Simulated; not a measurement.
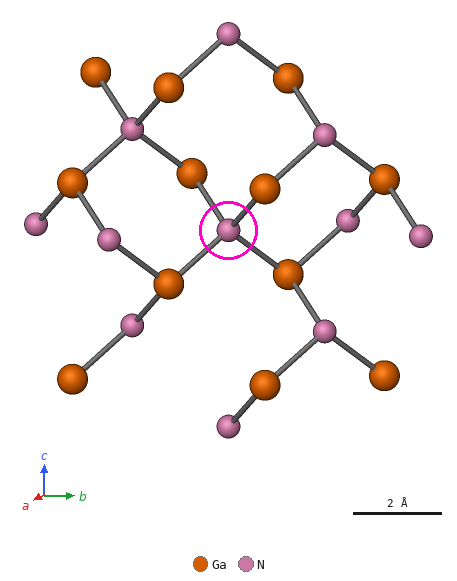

Perfect GaN. A ball-and-stick model of the atoms within 5.4 Å of one point, in a slice 3.4 Å thick across the line of sight, seen slightly off an axis.

The calculation used DFT PBE, scalar-relativistic, plane waves, PAW. Set-up: plane-wave cutoff 420 eV; k-point mesh 2 × 2 × 2; occupations gaussian; smearing width 0.01 eV; no spin polarisation. The cell is small and the k-mesh coarse, so the numbers are rough. A uniform background neutralises the charged cell. The axes drawn are those of the host's conventional cell.

A nitrogen atom is replaced by carbon at the ringed place, in charge state −1. The supercell has 32 sites, and the atoms are relaxed at the host's cell.

### How do the neighbours respond?

In the host the N atom has 4 Ga at 1.97 Å; the C atom ends with 4 Ga at 1.94 Å. Of the host's atoms, a gallium atom moves furthest from its site, by 0.03 Å.

The relaxed defect, seen from the same direction:

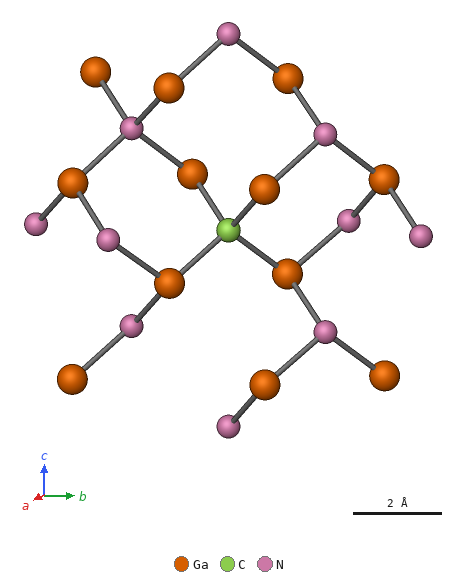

Wall times with 32 atoms in the input, where recorded: PBE single point, 8 s; PBE relaxation, 26 s. They ran on 4 threads of Arm Neoverse N1. The times give a sense of scale, and aren't a controlled comparison. The machines were shared, so the times are rough. The program was a development build.
